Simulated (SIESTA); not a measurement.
**HfSeS: 7 runs along one coordinate**

System: HfSeS (P3m1, 3 atoms in the cell).
Method: Kohn-Sham DFT of a periodic cell, PBEsol, PseudoDojo 0.4 standard, converted to PSML, no spin polarisation (SIESTA 5.4.2).

The 7 runs differ only in the geometry, by an even scaling of the cell at fixed fractional positions. The structure derives from a Materials Project entry.

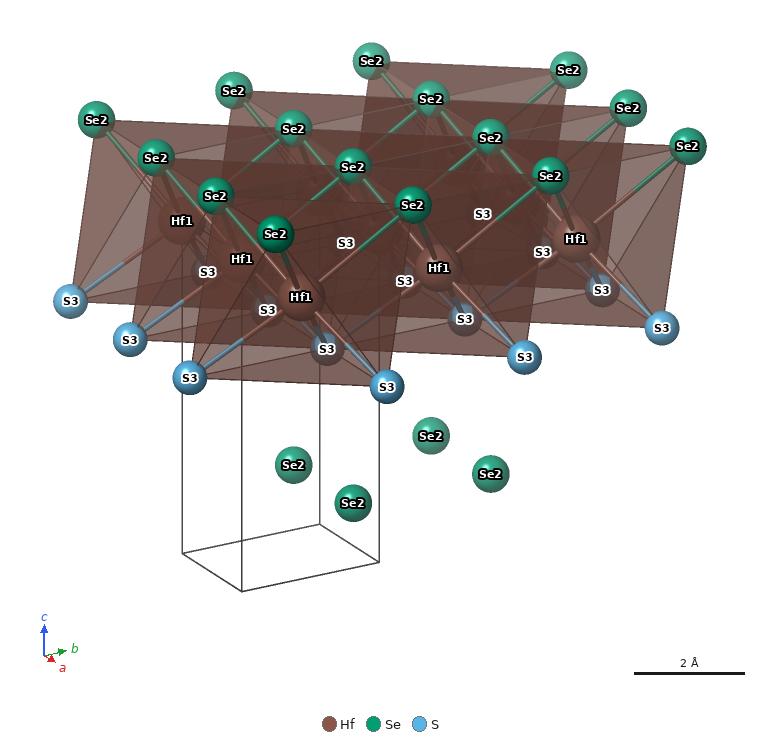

Figure 1. The structure of run 4 (polyhedral view of the cell of the calculation, repeated 2 × 2 × 1, seen slightly off an axis; polyhedra are completed across the faces of the cell; atoms are numbered from 1 in the order of the input). An atom can appear more than once, as a periodic image.

### Input of run 4
```
SystemName                      HfSeS
SystemLabel                     HfSeS
NumberOfSpecies                 3
NumberOfAtoms                   3
%block ChemicalSpeciesLabel
  1  72 Hf
  2  34 Se
  3  16 S
%endblock ChemicalSpeciesLabel

LatticeConstant                 1.0 Ang
%block LatticeVectors
     3.7020407655     0.0000000000     0.0000000000
    -1.8510203828     3.2060613488     0.0000000000
     0.0000000000     0.0000000000     6.2831612907
%endblock LatticeVectors
AtomicCoordinatesFormat         Fractional
%block AtomicCoordinatesAndAtomicSpecies
     0.0000000000     0.0000000000     0.9881210900  1  Hf
     0.3333333333     0.6666666667     0.2424842600  2  Se
     0.6666666667     0.3333333333     0.7693946500  3  S
%endblock AtomicCoordinatesAndAtomicSpecies

%block kgrid.MonkhorstPack
    8   0   0  0.0
    0   8   0  0.0
    0   0   5  0.0
%endblock kgrid.MonkhorstPack
XC.Functional                   GGA
XC.Authors                      PBEsol
PAO.BasisSize                   DZP
PAO.EnergyShift                 0.003 Ry
Mesh.Cutoff                     800 Ry
OccupationFunction              FD
ElectronicTemperature           0.05 eV
MaxSCFIterations                120
SCF.MustConverge                false
SCF.Mixer.Method                Pulay
SCF.Mixer.Weight                0.25
SCF.Mixer.History               8
SCF.DM.Tolerance                5.0e-05
SCF.H.Tolerance                 1.0e-03 eV
WriteForces                     true
Charge.Mulliken                 end
%block PAO.Basis
  Hf 5
  n=5 0 2
    3.241 0.000
  n=6 0 2
    8.114 0.000
  n=5 1 2
    3.929 0.000
  n=6 1 1
    8.114
  n=5 2 2
    7.842 0.000
  Se 4
  n=4 0 2
    5.129 0.000
  n=4 1 2
    6.708 0.000
  n=3 2 2
    2.662 0.000
  n=4 2 1
    6.708
%endblock PAO.Basis
```

Command:
```bash
siesta < HfSeS.fdf > HfSeS.out 2>&1
```

Run 2 differs from it as follows:
```diff
-     3.7020407655     0.0000000000     0.0000000000
-    -1.8510203828     3.2060613488     0.0000000000
-     0.0000000000     0.0000000000     6.2831612907
+     3.6520070542     0.0000000000     0.0000000000
+    -1.8260035272     3.1627308838     0.0000000000
+     0.0000000000     0.0000000000     6.1982432960
```

### Results, with one run withheld

| run | volume per atom (Å³) | free energy per atom, from the lowest run given (meV) | pressure (GPa) | gap on the mesh (eV) |
| --- | --- | --- | --- | --- |
| 1 | 23.367 | 19.03 | 5.24 | 0.53 |
| 2 | 23.864 | ? | ? | ? |
| 3 | 24.361 | 0.29 | 1.02 | 0.62 |
| 4 | 24.858 | 0.00 | −0.79 | 0.66 |
| 5 | 25.355 | 5.02 | −2.41 | 0.69 |
| 6 | 25.853 | 14.88 | −3.88 | 0.73 |
| 7 | 26.350 | 29.00 | −5.18 | 0.75 |

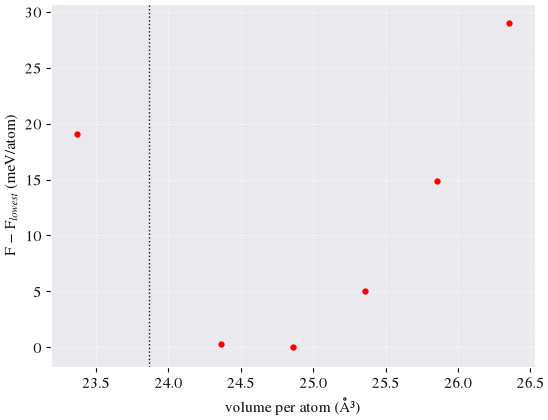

Figure 2. Free energy per atom of the runs given; the dotted line marks run 2.

Fit the runs given and predict run 2.

A cubic polynomial in V^(−2/3) (the Birch–Murnaghan form), fitted to the 6 runs given, misses them by at most 0.02 meV per atom. With x = V^(−2/3) − 0.11699 Å⁻², it reads F = 0.85256 − 2486.4 x + 1.0966e+06 x² + 1.0111e+05 x³ (meV per atom). At run 2 it gives 6.41 meV per atom, and the run itself gives 6.30. The slope of the fit gives a pressure −dF/dV of 2.99 GPa there, and the run prints 3.02 GPa. The fit has its minimum at 24.632 Å³ per atom, where V d²F/dV² gives 88.5 GPa. Cell shape and fractional positions are held, so this is the stiffness under even scaling; the relaxed bulk modulus wasn't computed and can be far lower in a crystal of layers, chains or molecules like this one. The gap on the mesh goes, without turning, from 0.53 eV in run 1 to 0.75 eV in run 7; run 2 has 0.58 eV. These are gaps of this functional on this mesh, which can miss the band edges; they aren't the measured gap.

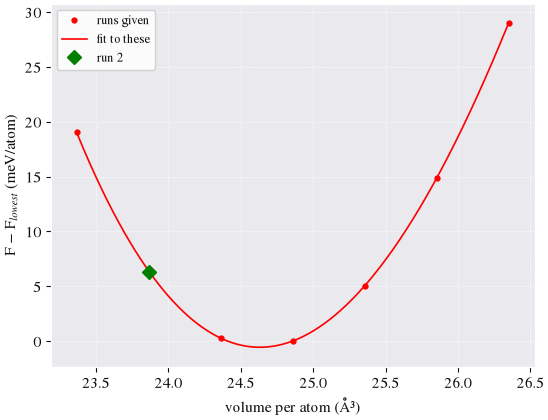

Figure 3. The fit and the withheld run.

### Some lines of the output (run 2)
```
[...]
outcell: Cell volume (Ang**3)        :     71.5917
stepf: Fermi-Dirac step function
siesta: Etot    =     -5129.806413
siesta: FreeEng =     -5129.806413
        iscf     Eharris(eV)        E_KS(eV)     FreeEng(eV)     dDmax    Ef(eV) dHmax(eV)
siesta: E_KS(eV) =            -5132.7531
siesta: E_KS - E_eggbox =     -5132.7531
siesta: Etot    =     -5132.753118
siesta: FreeEng =     -5132.753209
siesta:         Fermi =      -4.922866
siesta: Cell volume =         71.591666 Ang**3
    Orbital volume contribution        =           2.798575 eV
```

Notes: Points of doubt noted for this run: mulliken charges of long orbitals. Spin–orbit coupling is left out, which matters for Hf. With a small basis of atomic orbitals these values can differ much from converged plane-wave results.

Run times: 7 timed runs behind this (PBEsol single point; inputs of 3 atoms) took 55 to 61 s of wall time each (median 60 s), on one thread of Intel Xeon 6975P-C (Granite Rapids). The hosts were shared with other jobs, which can slow a run.
